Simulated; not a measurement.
System: ZrS$_{3}$.

Input

```
crystal:
  lattice:
    - [5.1437282982, 0.0, 0.0]
    - [0.0, 3.6271163735, 0.0]
    - [-1.1802428034, 0.0, 9.059600821]
  atoms:
    - { symbol: Zr, position: [0.71524155, 0.25, 0.34821327] }
    - { symbol: Zr, position: [0.28475845, 0.75, 0.65178673] }
    - { symbol: S, position: [0.47661566, 0.75, 0.17618738] }
    - { symbol: S, position: [0.52338434, 0.25, 0.82381262] }
    - { symbol: S, position: [0.76213642, 0.75, 0.55279375] }
    - { symbol: S, position: [0.23786358, 0.25, 0.44720625] }
    - { symbol: S, position: [0.12573562, 0.25, 0.82409441] }
    - { symbol: S, position: [0.87426438, 0.75, 0.17590559] }
hamiltonian:
  xc: lda
  pseudopotentials: { kind: paw }
kpoints:
  mp_grid: { grid: [5, 7, 3] }
scf:
  occupations: { method: fermi_dirac, width: 0.05 }
output:
  forces: true
  stress: true
  eigenvalues: true
  write_density: true
  write_potential: true
  elf: true
  volumetric_format: npy
```

Command:

```sh
dft run input.yaml --threads 4 --pin off --max-ram 11264MiB --backend cpu --events-out ev --progress --plain --runs-dir out
```

Below, planes, directions and counts refer to the conventional cell (a = 5.14 Å, b = 3.63 Å, c = 9.14 Å, α = 90.00°, β = 97.42°, γ = 90.00°).

Space group P2₁/m; a structure from a database of computed crystals, not necessarily the ambient phase; not relaxed (largest force 0.4 eV/Å); computed pressure about −3 GPa in this cell.

Computed with Kohn-Sham DFT of a periodic cell, LDA, built-in PAW.

What will maps of the valence pseudo-density and electron localisation function show?

Answer. S–S (2.05 Å): ρ is about 0.98 e/Å³ halfway; the ELF peaks at about 0.75 between the atoms, as expected for a shared electron pair.
Zr–S (2.72 Å): ρ is about 0.32 e/Å³ halfway; the ELF peaks at about 0.90 in the valence shell of S, 0.9 Å from its nucleus, and is about 0.40 at the midpoint.

Metal or insulator at this level of theory?

Answer. It is gapped, with a Kohn–Sham gap of 0.99 eV on the k-point mesh, an upper bound to the gap of this method.

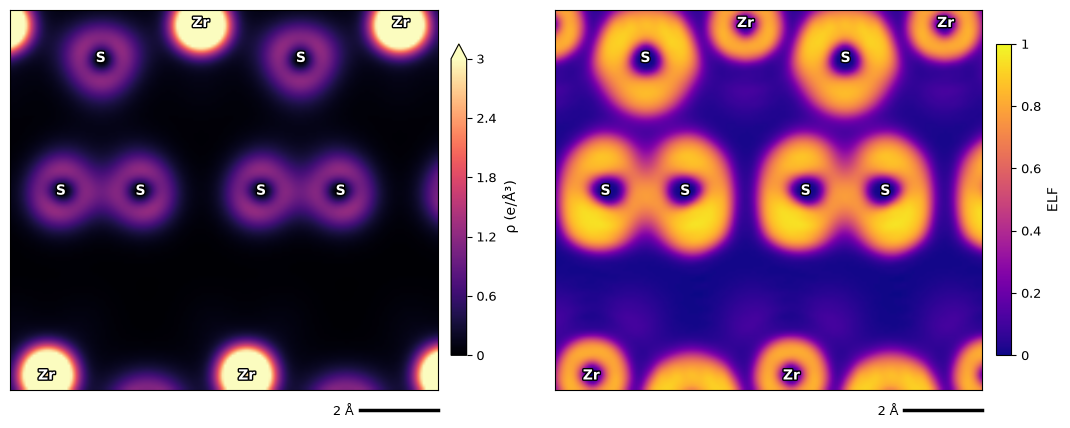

Computed valence pseudo-density and electron localisation function on the (010) plane of the conventional cell, in this order. 

The LDA single point behind this (8 atoms in its input) needed 5.4 s on 4 threads of Intel Xeon Platinum 8488C (Sapphire Rapids), with a peak memory of 0.62 GiB. The host was shared, and the program was a development build.
